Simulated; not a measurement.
The calculation's input:

```
crystal:
  lattice:
    - [0.0, 2.1071057207, 2.1071057207]
    - [2.1071057207, 0.0, 2.1071057207]
    - [2.1071057207, 2.1071057207, 0.0]
  atoms:
    - { symbol: Mg, position: [-0.0657145063, -0.0120963198, -0.0058025646] }
    - { symbol: O, position: [0.5657145063, 0.5120963198, 0.5058025646] }
basis:
  ecutwfc: 420
kpoints:
  mp_grid: { grid: [10, 10, 10] }
hamiltonian:
  xc: pbesol
scf:
  occupations: { method: gaussian, width: 0.05 }
output:
  forces: true
  stress: true
  eigenvalues: true
  write_density: true
  write_potential: true
  elf: true
  volumetric_format: npy
relax:
  adjacent_minimum: "off"
  f_tol: 0.01
  max_steps: 80
  cell: { stress_tol: 0.1 }
```

Run with:

```sh
dft run input.yaml --threads 1 --pin off --max-ram 2560MiB --backend cpu --events-out ev --progress --plain --runs-dir out
```

Below, planes, directions and counts refer to the conventional cell (a = 4.21 Å, b = 4.21 Å, c = 4.21 Å, α = 90.00°, β = 90.00°, γ = 90.00°).

The fields are those of the run's last geometry, not of the input's.

Space group Fm-3m; changed on purpose from its base cell (all atoms moved at random, sigma 0.25 A a component; relaxed back).

Level of theory: DFT PBEsol, scalar-relativistic, plane waves, PAW.

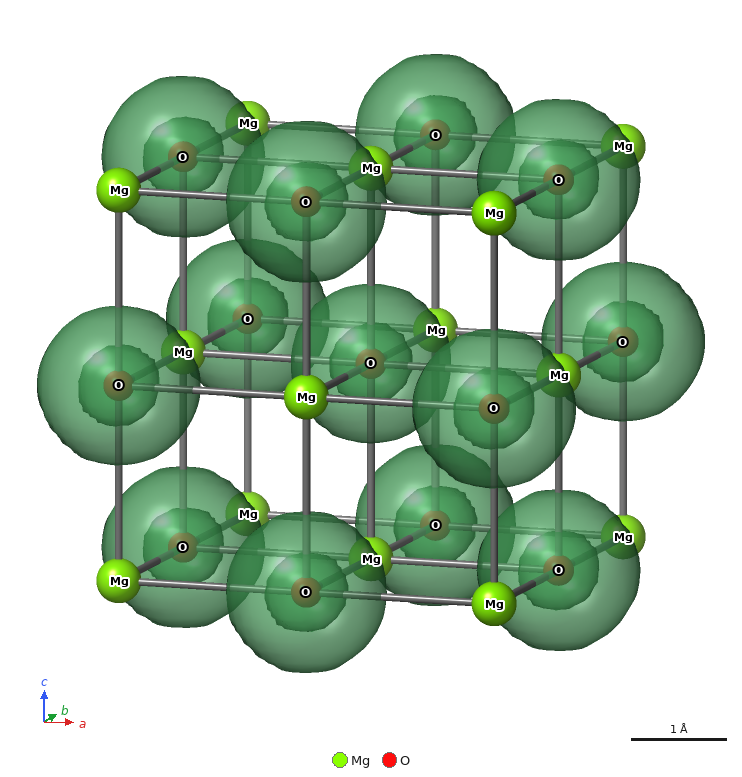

MgO. Isosurface of the electron localisation function at 0.75 (green), seen slightly off an axis. Core shells and regions of very low density are left out. Sticks mark near contacts.

In a PAW calculation such maps are meaningful between the atoms, not at the nuclei.

Question: Describe the localisation domains.

Answer: The surface consists of four regions wrapped around O (the valence shell of each), counted in one cell of 8 atoms. Regions shared between cells count once.

Values along some short contacts:
Mg–O (2.11 Å): the ELF peaks at about 0.85 in the valence shell of O, 0.6 Å from its nucleus, and is about 0.35 at the midpoint (an ionic contact with no shared pair).

The PBEsol cell relaxation behind this (2 atoms in its input) needed 37 s (wall time) on one thread of Intel Xeon 6975P-C (Granite Rapids), with a peak memory of 0.5 GiB. The host was shared with other jobs. The program was a development build.
